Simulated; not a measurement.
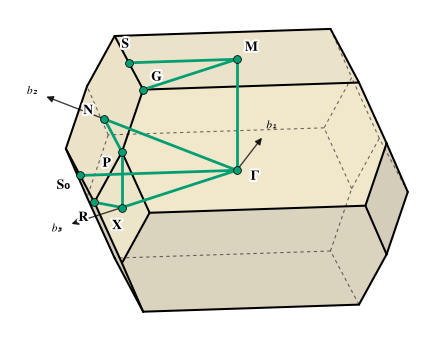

For NdSi2Ru2, the input geometry of an electronic-structure calculation (not necessarily at equilibrium): the figure shows the first Brillouin zone with its special points and a band path. Symmetry computed with spglib at a tolerance of 0.002 Å; standard conventional cell.

Labels and path follow the convention of Hinuma et al. (2017), as computed by seekpath; the arrows show the directions of the reciprocal primitive vectors b₁, b₂, b₃.

Q: Name the Bravais lattice of the crystal.

A: A body-centred tetragonal lattice (tI; extended symbol tI2). The zone is a truncated octahedron in its combinatorial type: 14 faces (6 with 4 edges, 8 with 6 edges), 36 edges, 24 vertices.

Q: Write the standard path through the labelled points.

A: Γ–X–P–N–Γ–M–S | S₀–Γ | X–R | G–M

Run time: the run behind this (5 atoms in its input) took 64 s of wall time on 2 threads (processor not recorded). The program was a development build.
